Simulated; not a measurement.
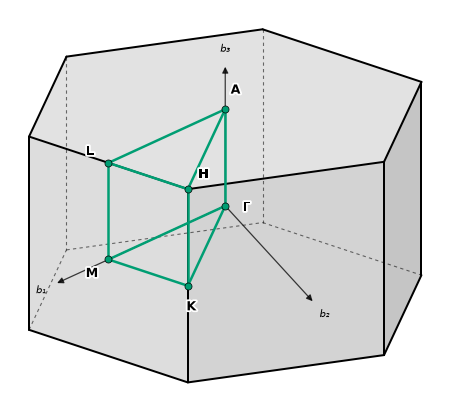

Crystal: CdAu, the input geometry of an electronic-structure calculation (not necessarily at equilibrium). The figure shows the first Brillouin zone with its special points and a band path. The drawing is computed from the coordinates (standard cell, symmetry found to 0.002 Å).

Labels and path follow the convention of Hinuma et al. (2017), as computed by seekpath; the arrows show the directions of the reciprocal primitive vectors b₁, b₂, b₃.

Question: Which Bravais lattice has this zone?

Answer: A primitive hexagonal lattice (hP; extended symbol hP2). The zone is a hexagonal prism in its combinatorial type: 8 faces (6 with 4 edges, 2 with 6 edges), 18 edges, 12 vertices.

Question: In which order does the conventional band path visit the special points?

Answer: Γ–M–K–Γ–A–L–H–A | L–M | H–K

Timing: the LDA single point behind this (2 atoms in its input) took 4.5 s of wall time on one thread (processor not recorded). The program was a development build.
